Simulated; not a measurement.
# GaN: a changed input and its effect

System: GaN (P3m1, 4 atoms in the cell).
Method of the first run: DFT PBEsol, scalar-relativistic, plane waves, PAW, no spin polarisation.

The structure derives from an entry of the Crystallography Open Database. Text and figures count atoms from 1; the logs count them from 0 in places.

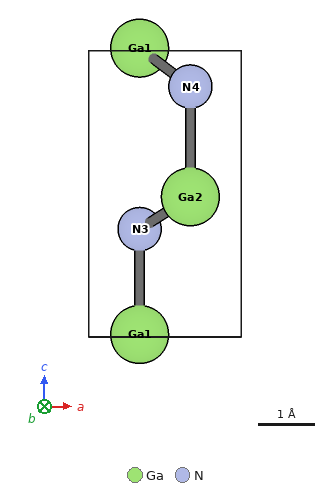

**Figure 1.** The structure as given in the input (ball-and-stick view of the cell of the calculation, along the b axis; atoms are numbered from 1 in the order of the input). Near neighbours in the crystal (not all of them lie inside the picture): Ga has 4 N at 1.91 to 2.00 Å; N has 4 Ga at 1.91 to 2.00 Å.

## The input, the first run
```yaml
crystal:
  lattice:
    - [3.1825784872, 0.0, 0.0]
    - [-1.5912892436, 2.7561938194, 0.0]
    - [0.0, 0.0, 5.1854260795]
  atoms:
    - { symbol: Ga, position: [0.3333333333, 0.6666666667, 1.0088365163] }
    - { symbol: Ga, position: [0.6666666667, 0.3333333333, 0.4895516979] }
    - { symbol: "N", position: [0.3333333333, 0.6666666667, 0.3769165997] }
    - { symbol: "N", position: [0.6666666667, 0.3333333333, 0.8746951861] }
basis:
  ecutwfc: 420
kpoints:
  mp_grid: { grid: [12, 12, 6] }
hamiltonian:
  xc: pbesol
scf:
  occupations: { method: gaussian, width: 0.05 }
output:
  forces: true
  stress: true
  eigenvalues: true
```

Launched with:
```bash
dft run input.yaml --threads 2 --pin off --max-ram 5120MiB --backend cpu --events-out ev --progress --plain --runs-dir out
```

Hardware: 2 threads of Intel Xeon @ 2.70GHz, 189 GiB of memory available, shared host.

## Output, shortened to warnings, some set-up lines, iterations and results (the first run)
```
Basis set: ecut = 420 eV, 893 PW (Γ), exchange–correlation on 48×48×72 points (8 copies of the dense FFT grid, shifted against one another)
Symmetry: 6 space group operations
k-points: 100 of 864 (time reversal used)
Initial density: superposition of atomic densities (neutral atoms: chi_scale 0, normalization atom), corrected by the library's trained network
[...]
SCF iter   1: F=—  HF=-8245.645634 eV  |F-HF|=—  |Δ(HF+E_count)|=         —  Δρ=1.27e-2  dr2=7.13e-2  ethr=1.77e-3  ⟨swp⟩=5.1  Hψ=8821  notcnv=0
SCF iter   2: F=—  HF=-8245.625539 eV  |F-HF|=—  |Δ(HF+E_count)|=   2.01e-2  Δρ=1.90e-3  dr2=1.65e-3  ethr=1.98e-4  ⟨swp⟩=2.0  Hψ=3755  notcnv=0
SCF iter   3: F=—  HF=-8245.625335 eV  |F-HF|=—  |Δ(HF+E_count)|=   2.04e-4  Δρ=8.85e-4  dr2=2.74e-4  ethr=4.58e-6  ⟨swp⟩=2.2  Hψ=2814  notcnv=0
SCF iter   4: F=—  HF=-8245.625361 eV  |F-HF|=—  |Δ(HF+E_count)|=   2.56e-5  Δρ=3.19e-4  dr2=4.70e-5  ethr=7.62e-7  ⟨swp⟩=2.9  Hψ=3944  notcnv=0
SCF iter   5: F=—  HF=-8245.625325 eV  |F-HF|=—  |Δ(HF+E_count)|=   3.55e-5  Δρ=1.06e-4  dr2=3.62e-6  ethr=1.31e-7  ⟨swp⟩=2.0  Hψ=3849  notcnv=0
SCF iter   6: F=—  HF=-8245.625328 eV  |F-HF|=—  |Δ(HF+E_count)|=   2.61e-6  Δρ=4.32e-5  dr2=8.09e-7  ethr=1.01e-8  ⟨swp⟩=2.0  Hψ=3962  notcnv=0
SCF iter   7: F=-8245.625327 eV  HF=-8245.625327 eV  |F-HF|=2.87e-8  |Δ(HF+E_count)|=   3.35e-7  Δρ=9.12e-6  dr2=3.15e-8  ethr=2.78e-10  ⟨swp⟩=3.0  Hψ=10076  notcnv=0
SCF 1 converged in 7 iterations: F = -8245.625327 eV  dr2 = 3.15e-8
SCF converged after 7 iterations
Free energy (F): -8245.625327 eV
Harris-Foulkes:  -8245.625327 eV  (|F-HF|=2.87e-8)
Internal energy: -8245.625327 eV  (E = F + TS)
E sigma→0 (E₀):  -8245.625327 eV
Fermi energy:    10.591368 eV
--- Per-component energies (eV) ---
  E_band       = -13.553642
  E_kinetic    = 493.587642
  E_local      = -3903.144097  (includes V_loc(G=0)·N_el)
  E_nonlocal   = 951.065250
  E_hartree    = 1793.533485
  E_xc         = -255.438076
  E_vxc        = -267.801629  (∫ρ·V_xc dr)
  E_paw        = -4152.013739  (= ΣΔE_a)
  E_vpaw       = -874.323750  (= ΣTr[D̂ρ^β])
  E_aug_tail   = 0.000088  (compensation charges beyond the density's cutoff)
  E_ewald      = -3174.998035
  E_core_change = 1.782153  (= ΣΔE_core)
  E_smearing   = -0.000000  (= −TS)
  E_closure    = -0.000000  (closes the sum)
  Σ components = -8245.625327   (vs F -8245.625327, Δ=0.00e0)
--- Forces (eV/Å), atoms counted from 1 ---
  atom   1  Ga    -0.00000000    -0.00000000    -1.45489792
  atom   2  Ga     0.00000000     0.00000000     1.29249323
  atom   3  N      0.00000000     0.00000000     0.05487953
  atom   4  N      0.00000000    -0.00000000     0.10751886
  max |Σ_I F_I| component: 6.30e-6 eV/Å
--- Stress (GPa, compression-positive) ---
        0.248902       0.000000       0.000000
        0.000000       0.248902      -0.000000
        0.000000      -0.000000       0.502775
  P = ⅓ Tr σ = 0.3335 GPa (3.335 kbar)
```

The input of the second run differs as follows (lines with − go, lines with + come):
```diff
+  pseudopotentials: { kind: paw, source: dft }
+  initial_density: { chi_scale: 0.0 }
```

Predict how the results change.

The total energies belong to different models, so their difference says nothing on which is more stable or more accurate. The gap on the mesh goes from 1.75 to 1.35 eV. The pressure goes from 0.33 to 2.55 GPa. The largest force goes from 1.455 to 1.334 eV/Å. The SCF takes 10 iterations against 7. The two runs start from different initial densities, which also moves the count.

## Output, shortened to warnings, some set-up lines, iterations and results (the second run)
```
Warning: basis.ecutwfc = 420 eV is below the records' recommended 1020 eV, and the density's cutoff is lower with it unless basis.ecutrho_ratio is high enough to keep the records' density cutoff: compare with a run at a higher cutoff
Basis set: ecut = 420 eV, 893 PW (Γ), exchange–correlation on 48×48×80 points (8 copies of the dense FFT grid, shifted against one another)
Symmetry: 6 space group operations
k-points: 100 of 864 (time reversal used)
Initial density: superposition of atomic densities (chi_scale 0, normalization cell)
[...]
SCF iter   1: F=—  HF=-17361.229968 eV  |F-HF|=—  |Δ(HF+E_count)|=         —  Δρ=7.61e-1  dr2=7.44e1  ethr=3.10e-3  ⟨swp⟩=5.4  Hψ=13039  notcnv=0
SCF iter   2: F=—  HF=-17332.233123 eV  |F-HF|=—  |Δ(HF+E_count)|=    2.90e1  Δρ=1.07e-1  dr2=1.65e0  ethr=3.10e-3  ⟨swp⟩=3.9  Hψ=9362  notcnv=0  defer=195
SCF iter   3: F=—  HF=-17332.290384 eV  |F-HF|=—  |Δ(HF+E_count)|=   5.73e-2  Δρ=6.33e-2  dr2=6.32e-1  ethr=3.10e-3  ⟨swp⟩=2.0  Hψ=4405  notcnv=0  defer=195
SCF iter   4: F=—  HF=-17332.247544 eV  |F-HF|=—  |Δ(HF+E_count)|=   4.28e-2  Δρ=8.30e-3  dr2=1.39e-2  ethr=1.22e-3  ⟨swp⟩=2.2  Hψ=5230  notcnv=0  defer=195
SCF iter   5: F=—  HF=-17332.250799 eV  |F-HF|=—  |Δ(HF+E_count)|=   3.26e-3  Δρ=2.54e-3  dr2=3.17e-3  ethr=2.67e-5  ⟨swp⟩=2.9  Hψ=5307  notcnv=0  defer=95
SCF iter   6: F=—  HF=-17332.250548 eV  |F-HF|=—  |Δ(HF+E_count)|=   2.51e-4  Δρ=8.01e-4  dr2=2.09e-4  ethr=6.10e-6  ⟨swp⟩=2.0  Hψ=4216  notcnv=0  defer=95
SCF iter   7: F=—  HF=-17332.250622 eV  |F-HF|=—  |Δ(HF+E_count)|=   7.38e-5  Δρ=4.30e-4  dr2=6.94e-5  ethr=4.03e-7  ⟨swp⟩=2.0  Hψ=4794  notcnv=0  defer=95
SCF iter   8: F=—  HF=-17332.250760 eV  |F-HF|=—  |Δ(HF+E_count)|=   1.38e-4  Δρ=1.55e-4  dr2=6.08e-6  ethr=1.33e-7  ⟨swp⟩=2.0  Hψ=4789  notcnv=0  defer=95
SCF iter   9: F=—  HF=-17332.250759 eV  |F-HF|=—  |Δ(HF+E_count)|=   7.51e-7  Δρ=4.33e-5  dr2=3.83e-7  ethr=1.17e-8  ⟨swp⟩=2.0  Hψ=4753  notcnv=0  defer=95
SCF iter  10: F=-17332.250759 eV  HF=-17332.250759 eV  |F-HF|=3.99e-8  |Δ(HF+E_count)|=   2.04e-8  Δρ=1.62e-5  dr2=6.19e-8  ethr=1.92e-10  ⟨swp⟩=8.8  Hψ=12145  notcnv=0
SCF 1 converged in 10 iterations: F = -17332.250759 eV  dr2 = 6.19e-8
SCF converged after 10 iterations
Free energy (F): -17332.250759 eV
Harris-Foulkes:  -17332.250759 eV  (|F-HF|=3.99e-8)
Internal energy: -17332.250759 eV  (E = F + TS)
E sigma→0 (E₀):  -17332.250759 eV
Fermi energy:    11.980200 eV
--- Per-component energies (eV) ---
  E_band       = -1610.932469
  E_kinetic    = 2400.991994
  E_local      = -17127.353367  (includes V_loc(G=0)·N_el)
  E_nonlocal   = 3193.190049
  E_hartree    = 6312.774175
  E_xc         = -513.699575
  E_vxc        = -663.337640  (∫ρ·V_xc dr)
  E_paw        = -4232.622329  (= ΣΔE_a)
  E_vpaw       = -2039.961791  (= ΣTr[D̂ρ^β])
  E_aug_tail   = 0.004186  (compensation charges beyond the density's cutoff)
  E_ewald      = -7366.034501
  E_core_change = 0.498608  (= ΣΔE_core)
  E_smearing   = -0.000000  (= −TS)
  E_closure    = -0.000000  (closes the sum)
  Σ components = -17332.250759   (vs F -17332.250759, Δ=0.00e0)
--- Forces (eV/Å), atoms counted from 1 ---
  atom   1  Ga     0.00000000     0.00000000    -1.33402896
  atom   2  Ga     0.00000000     0.00000000     1.21756767
  atom   3  N      0.00000000     0.00000000     0.01129926
  atom   4  N      0.00000000    -0.00000000     0.10517841
  max |Σ_I F_I| component: 1.64e-5 eV/Å
--- Stress (GPa, compression-positive) ---
       -2.956101       0.000000      -0.000000
        0.000000      -2.956101      -0.000000
       -0.000000      -0.000000      13.568033
  P = ⅓ Tr σ = 2.5519 GPa (25.519 kbar)
```

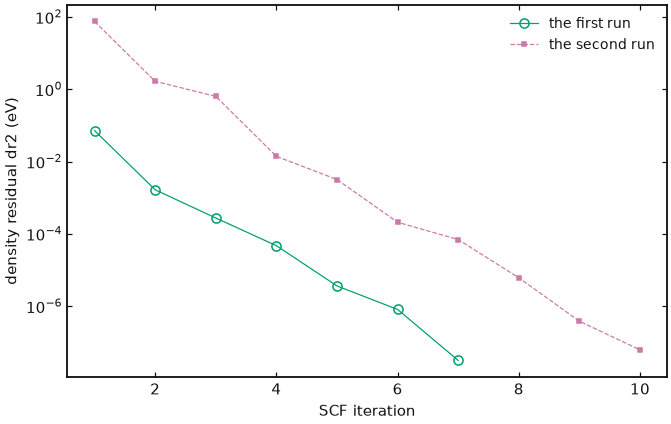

**Figure 2.** Convergence of the two runs: density residual dr2 against the SCF iteration. The first run takes 7 iterations in all, and the second run takes 10.

## The two runs side by side

| quantity | the first run | the second run |
| --- | --- | --- |
| outcome | converged | converged |
| free energy per atom (eV) | −2061.4063 | −4333.0627 |
| gap on the mesh (eV) | 1.75 | 1.35 |
| pressure (GPa) | 0.33 | 2.55 |
| largest force (eV/Å) | 1.455 | 1.334 |
| SCF iterations | 7 | 10 |
| irreducible k-points | 100 | 100 |
| plane waves at Γ | 893 | 893 |
| wall time (shared host) | 8.2 s | 11 s |

For the second run: These settings are looser than, or depart from, a standard set-up, so the numbers are not reference values for this system. Warnings: the cutoff is below the recommended one.
